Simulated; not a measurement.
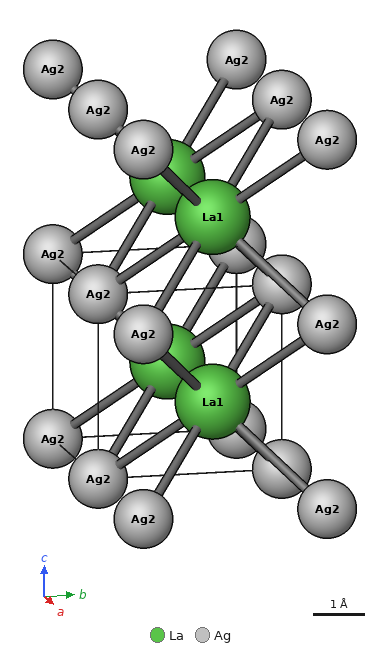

Reference structure: solid LaAg (set up in Pm-3m). A ball-and-stick model of the cell of the calculation, repeated 2 × 1 × 2 with one cell outlined, seen slightly off an axis.

Theory: DFT, PBEsol, PAW with the program's default frozen-core files, scalar-relativistic. Set-up: plane-wave cutoff 420 eV; k-point mesh 9 × 9 × 9; occupations fermi dirac; smearing width 0.08 eV; no spin polarisation.

The variant: The cell is strained by −1.0 % along c and none across it (volume −1.0 %), the atoms keeping their fractional coordinates. No relaxation follows.

Input file:
```yaml
crystal:
  lattice:
    - [3.76, 0.0, 0.0]
    - [0.0, 3.76, 0.0]
    - [0.0, 0.0, 3.7224]
  atoms:
    - { symbol: La, position: [0.5, 0.5, 0.5] }
    - { symbol: Ag, position: [0.0, 0.0, 0.0] }
kpoints:
  mp_grid: { grid: [9, 9, 9] }
scf:
  occupations: { method: fermi_dirac, width: 0.08 }
hamiltonian:
  xc: pbesol
  pseudopotentials: { kind: paw }
output:
  forces: true
  stress: true
  eigenvalues: true
  efg: { contact_densities: true }
```

Command:
```bash
dft run input.yaml --threads 1 --pin off --max-ram 3072MiB --backend cpu --events-out ev --progress --plain --runs-dir out
```

**What does the calculation give for the changed structure?**

The energy changes by less than 1 meV per atom. The pressure goes from −0.3 to 0.3 GPa. The principal stresses (compression positive) are 0.4 GPa along c and 0.2 GPa across it. All forces vanish by symmetry. Near-neighbour distances before and after: Ag–La 3.256 → 3.245 Å. The space group (tolerance 0.01 Å) goes from Pm-3m (No. 221) to P4/mmm (No. 123).

Run times: of two timed runs behind this (inputs of 2 atoms), the shorter needed 3.9 s of wall time and the longer 10 s, on one thread of Intel Xeon 6975P-C (Granite Rapids). The hosts were shared, so the times are rough. The program was a development build.
